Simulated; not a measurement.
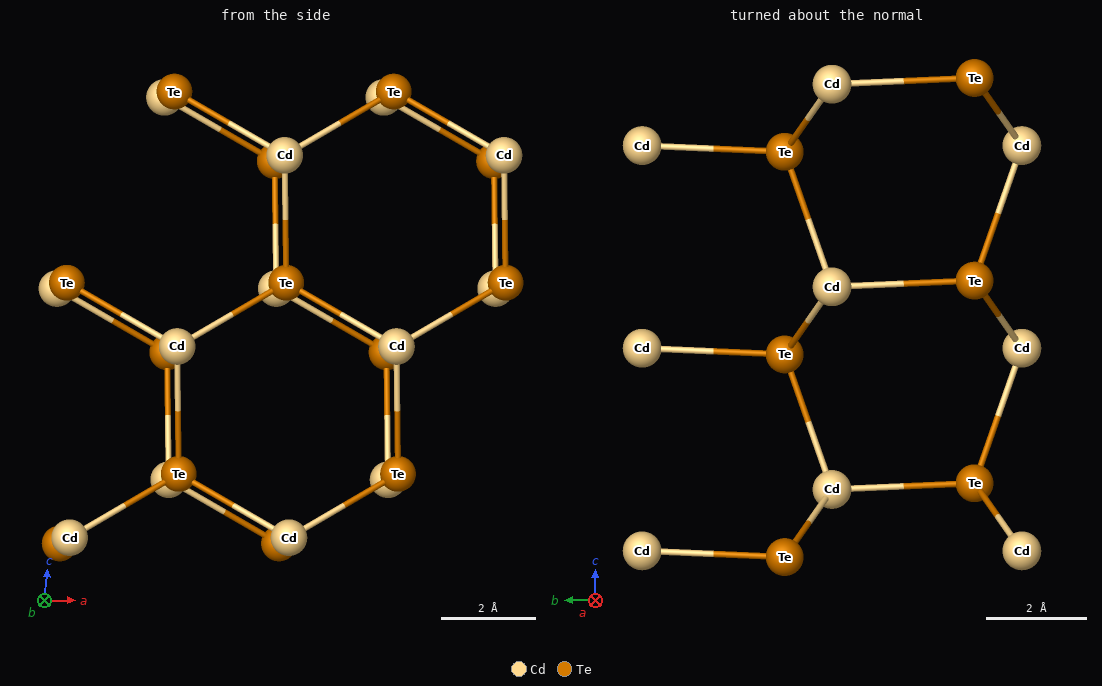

A ball-and-stick picture of a periodic slab, seen from the side and turned about the normal. The surface normal points up in side views; the vacuum is left out. 2×1 cells are drawn in the plane, with atoms at the edges repeated.

The cell holds 6 Cd, 6 Te.

**How is each face terminated?**

The top face ends in Cd and Te, the bottom face in Cd and Te. The two faces are alike.

**Estimate the thickness.**

About 10 Å from the lowest to the highest atom.

**What is the stacking of atomic planes, top to bottom?**

Six planes: CdTe / CdTe / CdTe / CdTe / CdTe / CdTe.

The model was built from a structure listed in the Materials Project. The crystal was then opened or pressed together across a cut. It went into a calculation with the program.

At this level of theory the run's own cell isn't at rest (forces up to 1.0 eV/Å), so its distances can differ from those at equilibrium, the more so the softer the solid.

Cost: the PBE single point behind this (12 atoms in its input) needed 1.7 min of wall time on 2 threads of Intel Xeon Platinum 8375C (Ice Lake), with a peak memory of 2.4 GiB. The host was shared with other jobs. The program was a development build.
